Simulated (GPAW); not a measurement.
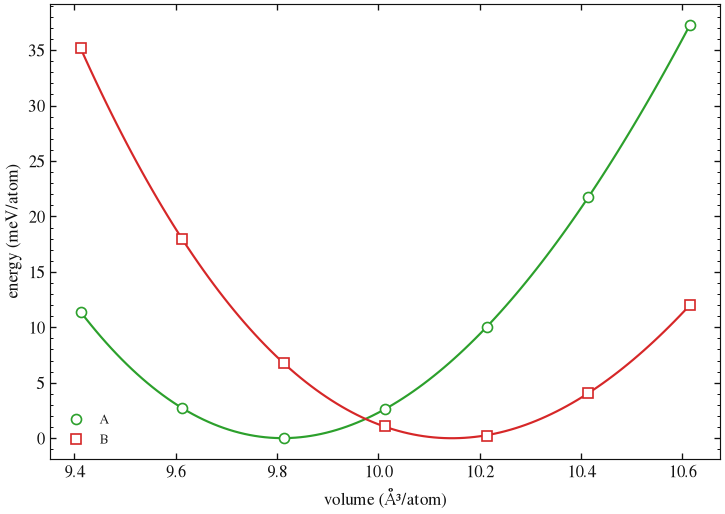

The figure compares two calculations of the energy against volume, each curve from its own zero. The first is for FeO, space group Fm-3m (No. 225).

The cell holds 2 atoms.

Computed with GPAW 26.7.0: PAW DFT in plane waves, on a grid or in atomic orbitals, collinear spins; energies at scaled volumes of the given cell, shape and fractions fixed, counted from the fit's minimum, third-order Birch-Murnaghan fit. Level: r2SCAN, collinear spin.

```tsv
setting	value
k mesh	9×9×9
occupations	Fermi–Dirac
smearing width	0.05 eV
potentials	GPAW PAW data sets (gpaw data 1.2.1)
wave cutoff	800 eV
program settings	basis pw
```

In the second, the level changes from r2SCAN to optB88-vdW.

Question: Which of A and B is the second calculation, and what did the change do?

Answer: B. The equilibrium volume rises from 9.81 to 10.14 Å³/atom (+3.4 %) and the bulk modulus falls from 209 to 190 GPa (−9.1 %).

For r2SCAN, limits of the calculation: the fit and the printed pressures don't fully agree, or the minimum lies near the end of the range.

V0 and the bulk modulus come from third-order Birch–Murnaghan fits.

Wall time of the runs with 2 atoms in the input: optB88-vdW equation of state, 2.2 min; r2SCAN equation of state, 6.6 min. They ran on one thread of Intel Xeon Platinum 8488C (Sapphire Rapids). The times give a sense of scale, and aren't a controlled comparison. The hosts were shared with other jobs.
